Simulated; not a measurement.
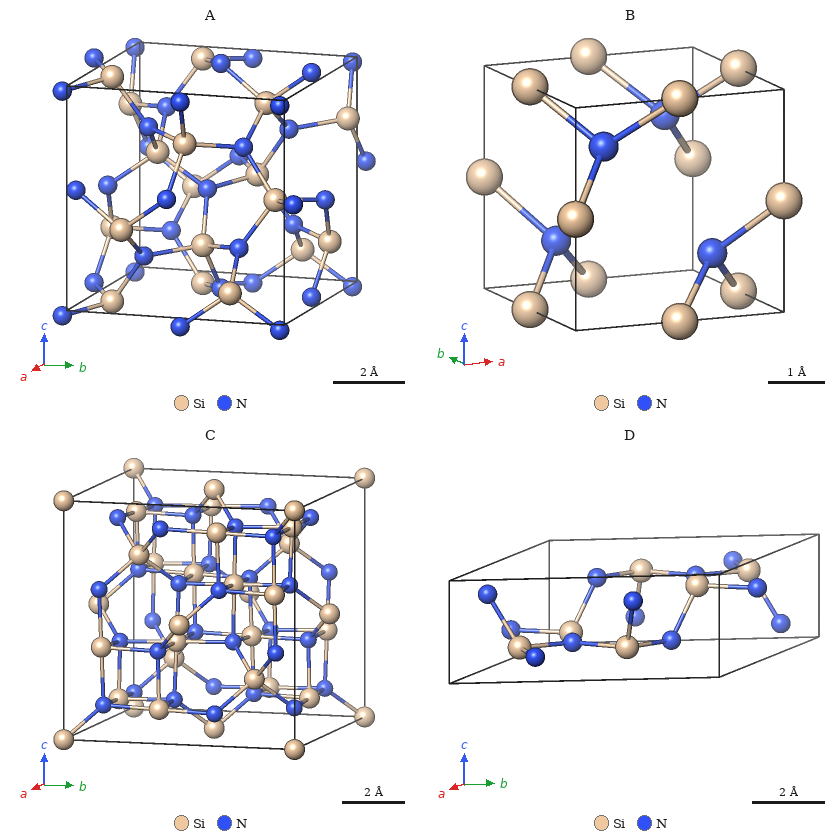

Four structures of Si$_{3}$N$_{4}$, each relaxed to rest (conventional cells in solid outline, small ones repeated, each panel with its own scale). Method: DFT PBE, scalar-relativistic, plane waves, PAW, without spin polarisation.

Question: Give the type and space group of each panel.

Answer: A: 28 atoms a cell on a body-centred cubic lattice, I-43d; B: 7 atoms a cell on a primitive cubic lattice, P-43m; C: 56 atoms a cell on a face-centred cubic lattice, Fd-3m; D: 14 atoms a cell on a primitive hexagonal lattice, P6_3/m.

Question: Rank them by energy, lowest first.

Answer: D, then A (+99 meV/atom), C (+143 meV/atom) and B (+243 meV/atom), energies at zero smearing.

Question: Collect the results in a table.

Answer:
| panel | structure | E − E(lowest) (meV/atom) | volume (Å³/atom) | gap (eV) |
| --- | --- | --- | --- | --- |
| D | P6_3/m | 0 | 10.6 | 4.27 |
| A | I-43d | 99 | 9.8 | 4.04 |
| C | Fd-3m | 143 | 8.4 | 3.34 |
| B | P-43m | 243 | 10.1 | 2.73 |

Some of these may be structure types tried for this composition rather than known phases, and the most stable form need not be among them. Gaps are taken on the k-mesh, the band path or extra points of each run.

Cost: 4 timed runs behind this (PBE cell relaxation; inputs of 7 to 14 atoms) took 6 to 42 s of wall time each, on one thread of Intel Xeon 6975P-C (Granite Rapids) or Intel Xeon at 2.6 GHz (Ice Lake). The hosts were shared, so the times are rough. The program was a development build.
